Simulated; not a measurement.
## Geometry relaxation of W2Si4CO (part 3 of 3)

The same run, continued: W2Si4CO (slab, 8 atoms in the cell); DFT PBEsol, scalar-relativistic, plane waves, PAW, no spin polarisation; cutoff 420 eV, 9×9×1 k-mesh, Gaussian smearing of 0.1 eV. The structure derives from an entry of the Crystallography Open Database. The input holds or restrains some coordinates. It belongs to a series of runs on one base structure; here: CO put at a top W site.

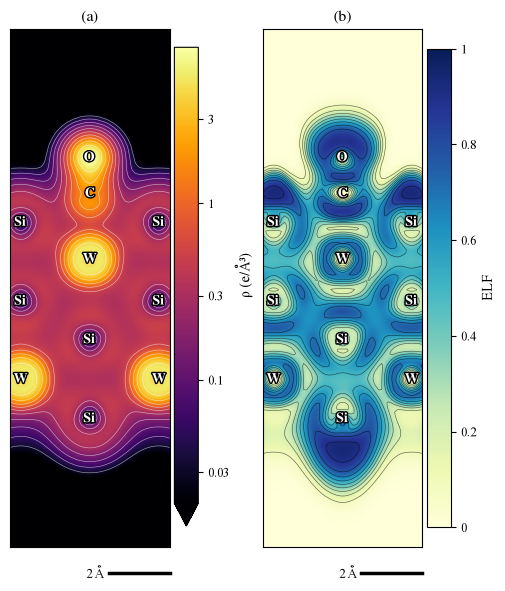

Figure 1. (a) valence charge density (pseudo); (b) electron localisation function on the (110) plane of the calculation cell, a cut from vacuum to vacuum. C–O (1.18 Å): ρ is about 3.6 e/Å³ halfway; the ELF peaks at about 0.85 between the atoms (inside overlapping PAW spheres, so only a guide) (a double or triple bond). W–C (2.14 Å): ρ is about 0.66 e/Å³ halfway; the ELF is about 0.20 at the midpoint. Si–W (2.56 Å): ρ at the midpoint is about 0.46 e/Å³; the ELF is about 0.45 at the midpoint. Si–W (2.61 Å): ρ at the midpoint is about 0.43 e/Å³; the ELF is about 0.45 at the midpoint. Si–W (2.65 Å): ρ is about 0.4 e/Å³ halfway; the ELF is about 0.45 at the midpoint. The density dies away to nearly zero in the vacuum. The strong features right at W lie inside the PAW spheres (semicore, d or f shells) and say nothing about bonding. In a PAW calculation such maps are meaningful between the atoms, not at the nuclei.

This output came from the following input.

### Input file
```yaml
crystal:
  lattice:
    - [3.2024995627, 0.0, 0.0]
    - [0.0, 3.2024995627, 0.0]
    - [0.0, 0.0, 26.6448902235]
  atoms:
    - { symbol: Si, position: [0.0, 0.0, 0.3190105093] }
    - { symbol: W, position: [0.5, 0.5, 0.3675568523] }
    - { symbol: Si, position: [0.0, 0.0, 0.4161031953] }
    - { symbol: Si, position: [0.5, 0.5, 0.4635258146] }
    - { symbol: W, position: [0.0, 0.0, 0.5117744673] }
    - { symbol: Si, position: [0.5, 0.5, 0.5589507024] }
    - { symbol: C, position: [0.0, 0.0, 0.6032368673] }
    - { symbol: O, position: [0.0, 0.0, 0.6463971126] }
basis:
  ecutwfc: 420
kpoints:
  mp_grid: { grid: [9, 9, 1] }
hamiltonian:
  xc: pbesol
scf:
  occupations: { method: gaussian, width: 0.1 }
output:
  forces: true
  eigenvalues: true
  write_density: true
  write_potential: true
  elf: true
  volumetric_format: npy
relax:
  adjacent_minimum: "off"
  f_tol: 0.03
  max_steps: 70
  constraints: [{ sites: [0, 1, 2] }]
efield:
  axis: 3
  dipole_correction: true
  ramp_width: 0.04
```

Command:
```bash
dft run input.yaml --threads 1 --pin off --max-ram 2560MiB --backend cpu --events-out ev --progress --plain --runs-dir out
```

### Results in brief

| quantity | value |
| --- | --- |
| outcome | converged under the restraints of the input |
| electrons treated | 54 |
| free energy | −23804.3602 eV |
| work function, top face | 6.04 eV |
| work function, bottom face | 4.61 eV |
| Fermi energy | 1.959 eV |
| gap on the k-point mesh | none (metallic) |
| final volume | 273.27 Å³ |
| work function (upper face) | 6.04 eV |
| largest force (length of the vector) at the end, held atoms and coordinates included | 0.707 eV/Å |
| hardware | 1 thread of AMD EPYC (Zen 3), 32 GiB of memory available, shared host |
| wall time | 2.4 min |
| peak memory | 0.54 GiB |

Warnings of the run: the exchange-correlation potential is rough where the density is thin. Spin–orbit coupling is left out, which matters for W.
